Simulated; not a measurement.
# Fermi surface of Sr2MoO4 in space group I4/mmm

The calculation's input:

```yaml
crystal:
  lattice:
    - [-1.94678074, 1.94678074, 6.48370306]
    - [1.94678074, -1.94678074, 6.48370306]
    - [1.94678074, 1.94678074, -6.48370306]
  atoms:
    - { symbol: Sr, position: [0.35105799, 0.35105799, 0.0] }
    - { symbol: Sr, position: [0.64894201, 0.64894201, 0.0] }
    - { symbol: Mo, position: [0.0, 0.0, 0.0] }
    - { symbol: O, position: [0.5, 0.0, 0.5] }
    - { symbol: O, position: [0.0, 0.5, 0.5] }
    - { symbol: O, position: [0.83682152, 0.83682152, 0.0] }
    - { symbol: O, position: [0.16317848, 0.16317848, 0.0] }
basis:
  ecutwfc: 420
kpoints:
  mp_grid: { grid: [14, 14, 14] }
hamiltonian:
  xc: pbe
  pseudopotentials: { kind: paw }
scf:
  occupations: { method: gaussian, width: 0.05 }
output:
  forces: true
  eigenvalues: true
  eigenstates:
    nscf_kmesh: { grid: [24, 24, 24] }
    top_band: c6
    de_dk: true
    localisation: true
  stress: true
checkpoint:
  write: ck
  compress: false
  write_wavefunctions: false
  write_every: 100000
```

Command:

```sh
dft run input.yaml --threads 2 --pin off --max-ram 5120MiB --backend cpu --events-out ev --progress --plain --runs-dir out
```

Level of theory: DFT PBE, scalar-relativistic, plane waves, PAW; levels and slopes on a dense k mesh at the converged density. No spin polarisation. Mesh 24×24×24, interpolated with the band slopes. The geometry was not relaxed. The cell comes from a database of computed structures, not from a measurement.

### 1. The sheets

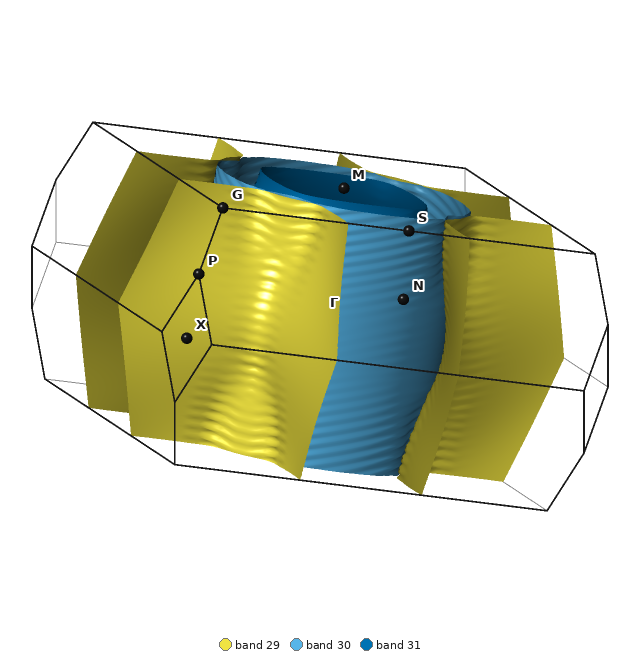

Fermi surface of this crystal. Each colour is one band. The brighter face of a sheet looks towards empty states.

**Summarise the topology of this Fermi surface.**

Three bands cross the Fermi level; this is a quasi-two-dimensional metal.

Band 29: one open hole tube parallel to Γ–M.
Band 30: one open electron tube parallel to Γ–M.
Band 31: one open electron tube parallel to Γ–M.

### 2. Weight on the atoms

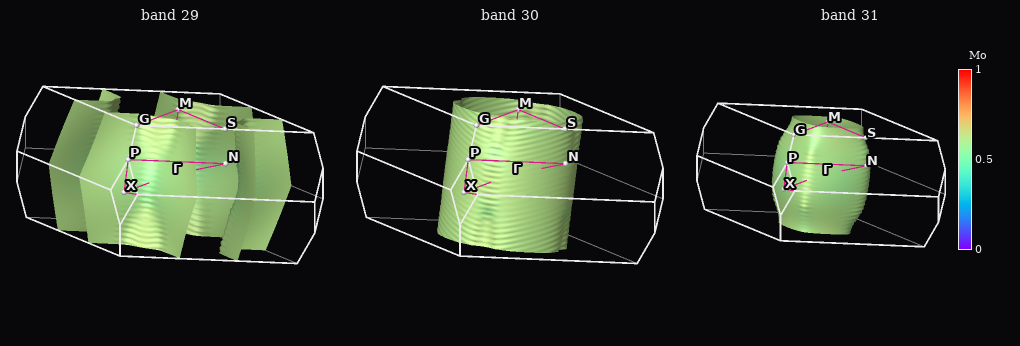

Fermi surface of this crystal, coloured by the weight of the states on Mo (Voronoi cells).

**How much Mo character do the sheets have, and what else?**

Band 29: Mo (61 %) and O (35 %). Band 30: Mo (62 %) and O (35 %). Band 31: Mo (61 %) and O (33 %).

### 3. Speeds

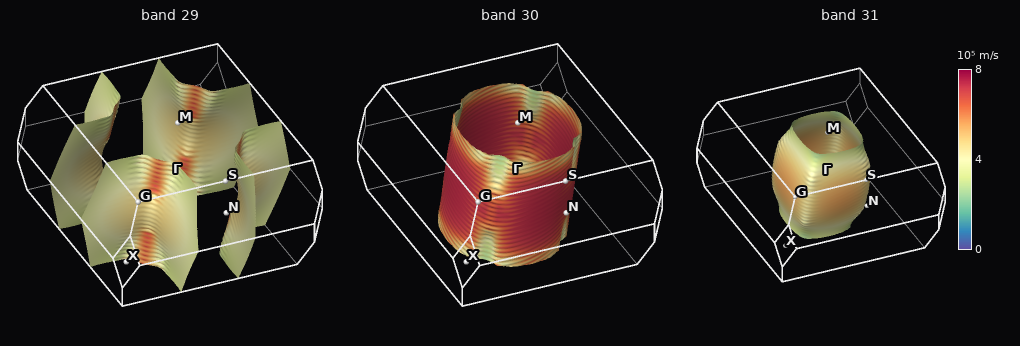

Fermi surface of this crystal, coloured by the Fermi speed.

**Give the range and mean of the Fermi speed for each band.**

Band 29: 3.2 to 6.0 × 10⁵ m/s over most of the sheet, 4.0 × 10⁵ m/s on average over states. Band 30: 3.4 to 7.4 × 10⁵ m/s over most of the sheet, 6.0 × 10⁵ m/s on average over states. Band 31: 3.0 to 5.5 × 10⁵ m/s over most of the sheet, 4.4 × 10⁵ m/s on average over states.

**Which of these bands adds most to the density of states at the Fermi level?**

Band 29, with 1.1 of 2.3 states/eV per cell.

### 4. Cuts and bands

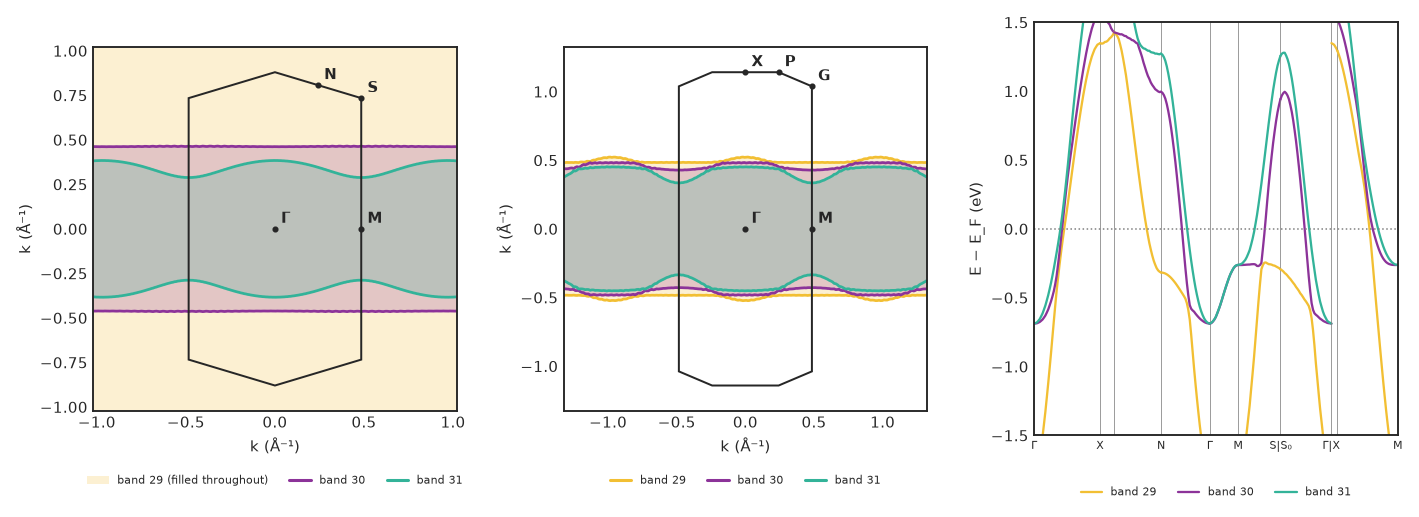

This crystal: cuts through the Fermi surface in the plane through Γ, M and N and the plane through Γ, M and X, filled states shaded, and the bands that cross the Fermi level.

**Give each band's level at the labelled points, in eV from the Fermi level.**

```tsv
band	Γ	M	X	P	N
band 29	below	below	+1.35	+1.43	−0.32
band 30	−0.69	−0.26	above	+1.43	+1.00
band 31	−0.69	−0.26	above	above	+1.27
```

Negative values are filled states; "above" and "below" lie outside the plotted window.

No Hubbard term was used and no spin, so a compound that is really a magnetic or Mott insulator can come out metallic. Spin-orbit coupling is left out; with Sr and Mo it can split, shift or remove sheets. Necks and pockets thinner than about two mesh steps aren't resolved, so separate pockets may in truth be joined.

The run (self-consistency and the dense mesh) took 4 min on 2 threads of Arm Neoverse N1, with other jobs on the host, peak memory 1.7 GiB.
